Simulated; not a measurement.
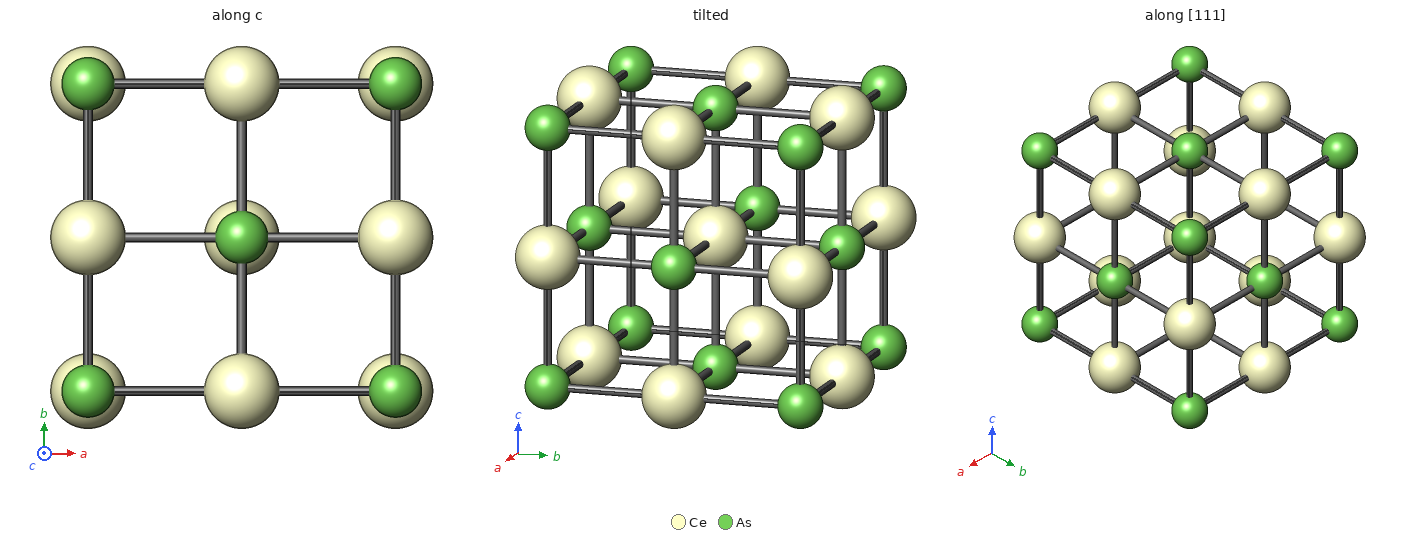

Crystal structure, ball-and-stick style, seen along the c axis, slightly off an axis and along [111]. One conventional unit cell is outlined, and atoms on its boundary appear in each equivalent place.

Q: Count the atoms and give the formula.

A: CeAs. The cell holds 4 Ce, 4 As, counting shared atoms by their share.

Q: Give the space group.

A: Fm-3m (No. 225), with Ce on 4b and As on 4a.

Q: Give the prototype.

A: Rock salt (NaCl type).

The initial geometry was a structure listed in the Materials Project. Earlier steps of the study may have refined or changed the cell and positions. A calculation with the program used it as input.

Cost: the run behind this (2 atoms in its input) took 65 s on one thread (processor not recorded). The program was a development build.
